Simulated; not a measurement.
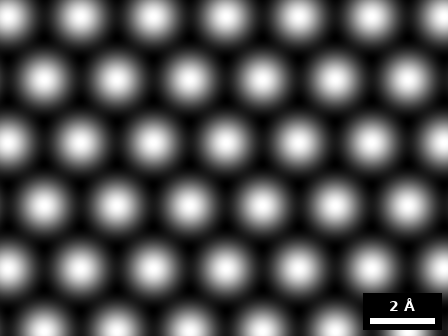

An image along [111] of one of the structures below (computed or model cells, partly hypothetical, each in its standard cell). Simulated as the projected potential of neutral atoms (B = 0.3 Å²) blurred by a 0.97 Å probe, the thin-sample limit of integrated differential phase contrast. The display is stretched by a gamma of 0.8; percentages refer to the linear signal.

A. Mo
Space group Im-3m (No. 229). a = 3.163 Å, b = 3.163 Å, c = 3.163 Å, α = 90.00°, β = 90.00°, γ = 90.00°
```
atom  site  symmetry       x       y       z
  Mo    2a      m-3m  0.0000  0.0000  0.0000
```

B. Ir
Space group Cmcm (No. 63). a = 2.722 Å, b = 6.792 Å, c = 3.603 Å, α = 90.00°, β = 90.00°, γ = 90.00°
| atom | site | symmetry | x | y | z |
| --- | --- | --- | --- | --- | --- |
| Ir | 4c | m2m | 0.0000 | 0.6462 | 0.2500 |

C. Ir
Space group Fd-3m:1 (No. 227). a = 5.570 Å, b = 5.570 Å, c = 5.570 Å, α = 90.00°, β = 90.00°, γ = 90.00°
```
atom  site  symmetry       x       y       z
  Ir    8b      -43m  0.2500  0.2500  0.7500
```

D. Ir
Space group Fm-3m (No. 225). a = 3.871 Å, b = 3.871 Å, c = 3.871 Å, α = 90.00°, β = 90.00°, γ = 90.00°
```csv
atom,site,symmetry,x,y,z
Ir,4a,m-3m,0.0000,0.0000,0.0000
```

Which of them gives this image?

C, Ir. Along [111] the projected cells are A 2.58 × 2.58 Å, 120°; B 1.62 × 2.57 Å, 100°; C 2.27 × 2.27 Å, 120°; D 1.58 × 1.58 Å, 120°. The image repeats as C does.

Structure C: the end point of a relaxation with DFT, PBE, plane waves (420 eV) with PAW, scalar-relativistic; the starting structure was generated, so it need not be a known form of this composition.

Time and hardware: 4 timed runs behind this took 8.7 to 31 s of wall time each, on 1 to 2 threads of Intel Xeon 6975P-C (Granite Rapids) or Intel Xeon Platinum 8259CL (Skylake/Cascade Lake), where recorded. Some hosts were shared with other jobs. The program was a development build.
